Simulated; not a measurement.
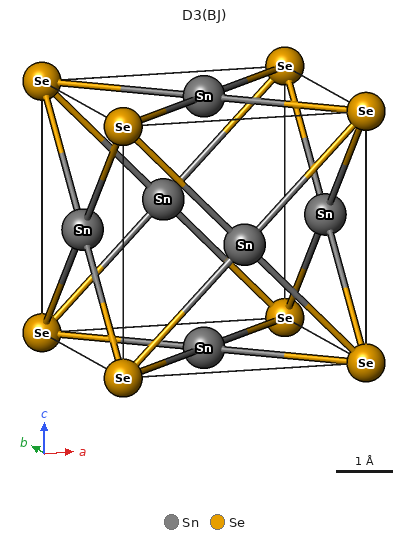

Solid Sn3Se (set up in Pm-3m), relaxed (cell and atoms) with several dispersion corrections. The picture shows the result with D3(BJ). The picture is a ball-and-stick view of the cell of the calculation, seen slightly off an axis.

Computed with an electronic-structure code: PBEsol, built-in PAW. Settings: plane-wave cutoff 420 eV; k-point mesh 6 × 6 × 6; occupations fermi-dirac; smearing width 0.05 eV; no spin polarisation; cell and atoms relaxed; force threshold 0.01 eV/Å.

```
dispersion correction  volume (Å³/atom)  a (Å)
               D3(BJ)            24.077  4.584
                 none            25.256  4.657
                   D4            24.522  4.612
           D3(BJ)-ATM                 ?      ?
```

> Fill in the missing row.

With D3(BJ)-ATM the volume falls between D3(BJ) (24.077) and D4 (24.522). The calculation gives 24.201 Å³/atom (a = 4.592 Å). In order of volume: D3(BJ) < D3(BJ)-ATM < D4 < none; the spread is 4.9 %.

Whether another phase lies lower wasn't checked.

Time and hardware: 4 timed runs behind this (inputs of 4 atoms) took 12 to 13 s of wall time each, on 2 threads of Arm Neoverse V2. Of these: PBEsol+D3(BJ) cell relaxation, 12 s; PBEsol cell relaxation, 13 s. Each time covers all that its run computed. The hosts were shared with other jobs. The program was a development build.
